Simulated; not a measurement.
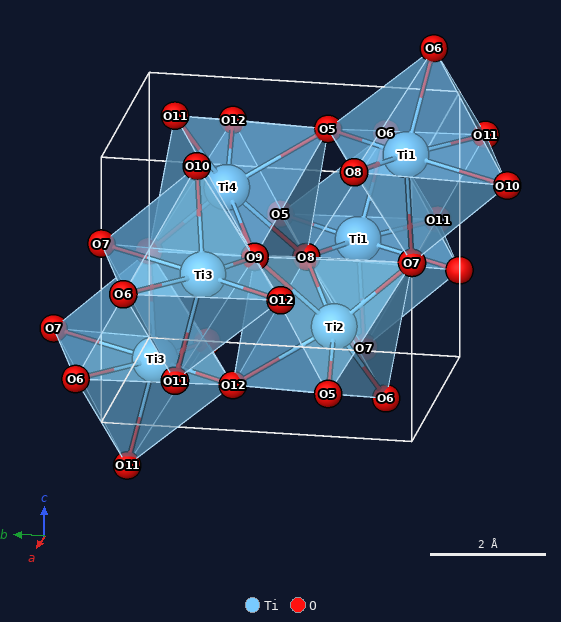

The structure as given in the input (polyhedral view of the cell of the calculation, seen at an oblique angle; polyhedra are completed across the faces of the cell; atoms are numbered from 1 in the order of the input). An atom can appear more than once, as a periodic image.

## What a change does: single-point calculation on TiO$_{2}$

System: TiO$_{2}$ (Pbcn, 12 atoms in the cell).
Method of run A: Kohn-Sham DFT of a periodic cell, PBE, built-in PAW, no spin polarisation.

The structure derives from a Materials Project entry. Text and figures count atoms from 1; the logs count them from 0 in places.

**Input file, run A**
```yaml
crystal:
  lattice:
    - [4.54534955, 0.0, 0.0]
    - [0.0, 5.51961944, 0.0]
    - [0.0, 0.0, 4.90919686]
  atoms:
    - { symbol: Ti, position: [0.0, 0.17299093, 0.75] }
    - { symbol: Ti, position: [0.5, 0.32700907, 0.25] }
    - { symbol: Ti, position: [0.0, 0.82700907, 0.25] }
    - { symbol: Ti, position: [0.5, 0.67299093, 0.75] }
    - { symbol: O, position: [0.27145062, 0.38172464, 0.91864908] }
    - { symbol: O, position: [0.77145062, 0.11827536, 0.08135092] }
    - { symbol: O, position: [0.22854938, 0.11827536, 0.41864908] }
    - { symbol: O, position: [0.72854938, 0.38172464, 0.58135092] }
    - { symbol: O, position: [0.27145062, 0.61827536, 0.41864908] }
    - { symbol: O, position: [0.77145062, 0.88172464, 0.58135092] }
    - { symbol: O, position: [0.22854938, 0.88172464, 0.91864908] }
    - { symbol: O, position: [0.72854938, 0.61827536, 0.08135092] }
hamiltonian:
  xc: pbe
  pseudopotentials: { kind: paw }
kpoints:
  mp_grid: { grid: [6, 5, 6] }
scf:
  occupations: { method: fermi_dirac, width: 0.05 }
basis:
  ecutwfc: "300 eV"
output:
  forces: true
  stress: true
  eigenvalues: true
  write_density: true
  write_potential: true
  elf: true
  volumetric_format: npy
```

Command:
```bash
dft run input.yaml --threads 4 --pin off --max-ram 11264MiB --backend cpu --events-out ev --progress --plain --runs-dir out
```

Hardware: 4 threads of Arm Neoverse N1, 24 GiB of memory available, shared host.

**Output, shortened to warnings, some set-up lines, iterations and results (run A)**
```
Warning: basis.ecutwfc = 300 eV is below the records' recommended 420 eV, and the density's cutoff is lower with it unless basis.ecutrho_ratio is high enough to keep the records' density cutoff: compare with a run at a higher cutoff
Basis set: ecut = 300 eV, 1455 PW (Γ), exchange–correlation on 54×64×60 points (8 copies of the dense FFT grid, shifted against one another)
Symmetry: 8 space group operations
k-points: 48 of 180
Initial density: superposition of atomic densities (neutral atoms: chi_scale 0, normalization atom), corrected by the library's trained network
[...]
SCF iter   1: F=—  HF=-14550.359045 eV  |F-HF|=—  |Δ(HF+E_count)|=         —  Δρ=2.29e-2  dr2=1.88e-1  ethr=1.77e-3  ⟨swp⟩=4.9  Hψ=10807  notcnv=0
SCF iter   2: F=—  HF=-14550.341646 eV  |F-HF|=—  |Δ(HF+E_count)|=   1.74e-2  Δρ=9.55e-3  dr2=4.44e-2  ethr=1.96e-4  ⟨swp⟩=2.0  Hψ=5158  notcnv=0  defer=231
SCF iter   3: F=—  HF=-14550.346615 eV  |F-HF|=—  |Δ(HF+E_count)|=   4.97e-3  Δρ=5.43e-3  dr2=1.21e-2  ethr=4.63e-5  ⟨swp⟩=3.0  Hψ=5296  notcnv=0  defer=231
SCF iter   4: F=—  HF=-14550.349710 eV  |F-HF|=—  |Δ(HF+E_count)|=   3.09e-3  Δρ=1.44e-3  dr2=9.98e-4  ethr=1.27e-5  ⟨swp⟩=2.0  Hψ=3801  notcnv=0  defer=231
SCF iter   5: F=—  HF=-14550.349993 eV  |F-HF|=—  |Δ(HF+E_count)|=   2.84e-4  Δρ=1.02e-4  dr2=1.25e-5  ethr=1.04e-6  ⟨swp⟩=2.0  Hψ=4067  notcnv=0  defer=231
SCF iter   6: F=—  HF=-14550.349663 eV  |F-HF|=—  |Δ(HF+E_count)|=   3.30e-4  Δρ=3.07e-5  dr2=1.19e-6  ethr=1.30e-8  ⟨swp⟩=2.0  Hψ=4238  notcnv=0  defer=231
SCF iter   7: F=—  HF=-14550.349664 eV  |F-HF|=—  |Δ(HF+E_count)|=   7.79e-7  Δρ=1.10e-5  dr2=2.13e-7  ethr=1.24e-9  ⟨swp⟩=3.0  Hψ=5084  notcnv=0  defer=231
SCF iter   8: F=-14550.349664 eV  HF=-14550.349664 eV  |F-HF|=8.20e-10  |Δ(HF+E_count)|=   4.04e-8  Δρ=1.84e-6  dr2=5.35e-9  ethr=1.04e-10  ⟨swp⟩=11.0  Hψ=16556  notcnv=0
SCF 1 converged in 8 iterations: F = -14550.349664 eV  dr2 = 5.35e-9
SCF converged after 8 iterations
Free energy (F): -14550.349664 eV
Harris-Foulkes:  -14550.349664 eV  (|F-HF|=8.20e-10)
Internal energy: -14550.349664 eV  (E = F + TS)
E sigma→0 (E₀):  -14550.349664 eV
Fermi energy:    10.250310 eV
--- Per-component energies (eV) ---
  E_band       = -759.483888
  E_kinetic    = 2522.262963
  E_local      = -5986.176897  (includes V_loc(G=0)·N_el)
  E_nonlocal   = 372.050977
  E_hartree    = 2270.723691
  E_xc         = -993.058007
  E_vxc        = -1257.868170  (∫ρ·V_xc dr)
  E_paw        = -5439.551293  (= ΣΔE_a)
  E_vpaw       = -951.278225  (= ΣTr[D̂ρ^β])
  E_aug_tail   = 0.080089  (compensation charges beyond the density's cutoff)
  E_ewald      = -7296.681186
  E_smearing   = -0.000000  (= −TS)
  E_closure    = -0.000000  (closes the sum)
  Σ components = -14550.349664   (vs F -14550.349664, Δ=0.00e0)
--- Forces (eV/Å), atoms counted from 1 ---
  atom   1  Ti     0.00000000     0.32702997     0.00000000
  atom   2  Ti    -0.00000000    -0.32702997     0.00000000
  atom   3  Ti    -0.00000000    -0.32702997     0.00000000
  atom   4  Ti     0.00000000     0.32702997     0.00000000
  atom   5  O     -0.07050789    -0.15478911    -0.01035870
  atom   6  O     -0.07050789     0.15478911     0.01035870
  atom   7  O      0.07050789     0.15478911    -0.01035870
  atom   8  O      0.07050789    -0.15478911     0.01035870
  atom   9  O     -0.07050789     0.15478911    -0.01035870
  atom  10  O     -0.07050789    -0.15478911     0.01035870
  atom  11  O      0.07050789    -0.15478911    -0.01035870
  atom  12  O      0.07050789     0.15478911     0.01035870
  max |Σ_I F_I| component: 2.78e-17 eV/Å
--- Stress (GPa, compression-positive) ---
        2.147337       0.000000       0.000000
        0.000000       2.893135       0.000000
        0.000000       0.000000       2.192282
  P = ⅓ Tr σ = 2.4109 GPa (24.109 kbar)
```

The input of run B differs as follows (lines with − go, lines with + come):
```diff
-  mp_grid: { grid: [6, 5, 6] }
+  mp_grid: { grid: [10, 9, 10] }
-basis:
-  ecutwfc: "300 eV"
```

Predict how the results change.

The free energy of run B is 357.2 meV per atom lower, the joint effect of these numerical settings. The pressure goes from 2.41 to 4.08 GPa. The largest force goes from 0.327 to 0.116 eV/Å. The SCF takes 6 iterations against 8. The irreducible k-points go from 48 to 180. The plane waves at Γ go from 1455 to 2417. On the same kind of shared host run B took about 5.7 times as long.

**Output, shortened to warnings, some set-up lines, iterations and results (run B)**
```
Basis set: ecut = 420 eV, 2417 PW (Γ), exchange–correlation on 64×80×72 points (8 copies of the dense FFT grid, shifted against one another)
Symmetry: 8 space group operations
k-points: 180 of 900
Initial density: superposition of atomic densities (neutral atoms: chi_scale 0, normalization atom), corrected by the library's trained network
[...]
SCF iter   1: F=—  HF=-14554.634129 eV  |F-HF|=—  |Δ(HF+E_count)|=         —  Δρ=3.89e-3  dr2=6.28e-3  ethr=1.77e-3  ⟨swp⟩=5.0  Hψ=41243  notcnv=0
SCF iter   2: F=—  HF=-14554.635364 eV  |F-HF|=—  |Δ(HF+E_count)|=   1.23e-3  Δρ=2.10e-3  dr2=2.03e-3  ethr=6.54e-6  ⟨swp⟩=3.0  Hψ=21578  notcnv=0  defer=1
SCF iter   3: F=—  HF=-14554.635976 eV  |F-HF|=—  |Δ(HF+E_count)|=   6.12e-4  Δρ=1.11e-3  dr2=6.95e-4  ethr=2.11e-6  ⟨swp⟩=2.0  Hψ=14218  notcnv=0  defer=1
SCF iter   4: F=—  HF=-14554.636200 eV  |F-HF|=—  |Δ(HF+E_count)|=   2.24e-4  Δρ=1.48e-4  dr2=1.32e-5  ethr=7.24e-7  ⟨swp⟩=2.0  Hψ=13956  notcnv=0  defer=1
SCF iter   5: F=—  HF=-14554.635991 eV  |F-HF|=—  |Δ(HF+E_count)|=   2.09e-4  Δρ=4.00e-5  dr2=1.29e-6  ethr=1.38e-8  ⟨swp⟩=2.0  Hψ=17104  notcnv=0  defer=1
SCF iter   6: F=-14554.635992 eV  HF=-14554.635992 eV  |F-HF|=5.43e-8  |Δ(HF+E_count)|=   7.10e-7  Δρ=9.10e-6  dr2=8.94e-8  ethr=1.04e-10  ⟨swp⟩=10.0  Hψ=74185  notcnv=0
SCF 1 converged in 6 iterations: F = -14554.635992 eV  dr2 = 8.94e-8
SCF converged after 6 iterations
Free energy (F): -14554.635992 eV
Harris-Foulkes:  -14554.635992 eV  (|F-HF|=5.43e-8)
Internal energy: -14554.635992 eV  (E = F + TS)
E sigma→0 (E₀):  -14554.635992 eV
Fermi energy:    10.266650 eV
--- Per-component energies (eV) ---
  E_band       = -754.769405
  E_kinetic    = 2494.245988
  E_local      = -5989.685676  (includes V_loc(G=0)·N_el)
  E_nonlocal   = 393.818535
  E_hartree    = 2273.573897
  E_xc         = -985.579093
  E_vxc        = -1248.249301  (∫ρ·V_xc dr)
  E_paw        = -5444.348561  (= ΣΔE_a)
  E_vpaw       = -952.061642  (= ΣTr[D̂ρ^β])
  E_aug_tail   = 0.020104  (compensation charges beyond the density's cutoff)
  E_ewald      = -7296.681186
  E_smearing   = -0.000000  (= −TS)
  E_closure    = 0.000000  (closes the sum)
  Σ components = -14554.635992   (vs F -14554.635992, Δ=0.00e0)
--- Forces (eV/Å), atoms counted from 1 ---
  atom   1  Ti    -0.00000000     0.11563289    -0.00000000
  atom   2  Ti    -0.00000000    -0.11563289     0.00000000
  atom   3  Ti    -0.00000000    -0.11563289     0.00000000
  atom   4  Ti    -0.00000000     0.11563289     0.00000000
  atom   5  O     -0.05317649    -0.03794816    -0.00363281
  atom   6  O     -0.05317649     0.03794816     0.00363281
  atom   7  O      0.05317649     0.03794816    -0.00363281
  atom   8  O      0.05317649    -0.03794816     0.00363281
  atom   9  O     -0.05317649     0.03794816    -0.00363281
  atom  10  O     -0.05317649    -0.03794816     0.00363281
  atom  11  O      0.05317649    -0.03794816    -0.00363281
  atom  12  O      0.05317649     0.03794816     0.00363281
  max |Σ_I F_I| component: 4.86e-17 eV/Å
--- Stress (GPa, compression-positive) ---
        4.099052       0.000000       0.000000
        0.000000       4.154899       0.000000
        0.000000       0.000000       3.981547
  P = ⅓ Tr σ = 4.0785 GPa (40.785 kbar)
```

**The two runs side by side**

| quantity | run A | run B |
| --- | --- | --- |
| outcome | converged | converged |
| free energy per atom (eV) | −1212.5291 | −1212.8863 |
| gap on the mesh (eV) | 2.61 | 2.62 |
| pressure (GPa) | 2.41 | 4.08 |
| largest force (eV/Å) | 0.327 | 0.116 |
| SCF iterations | 8 | 6 |
| irreducible k-points | 48 | 180 |
| plane waves at Γ | 1455 | 2417 |
| wall time (shared host) | 8.3 s | 48 s |

For run A: Warnings: the cutoff is below the recommended one.
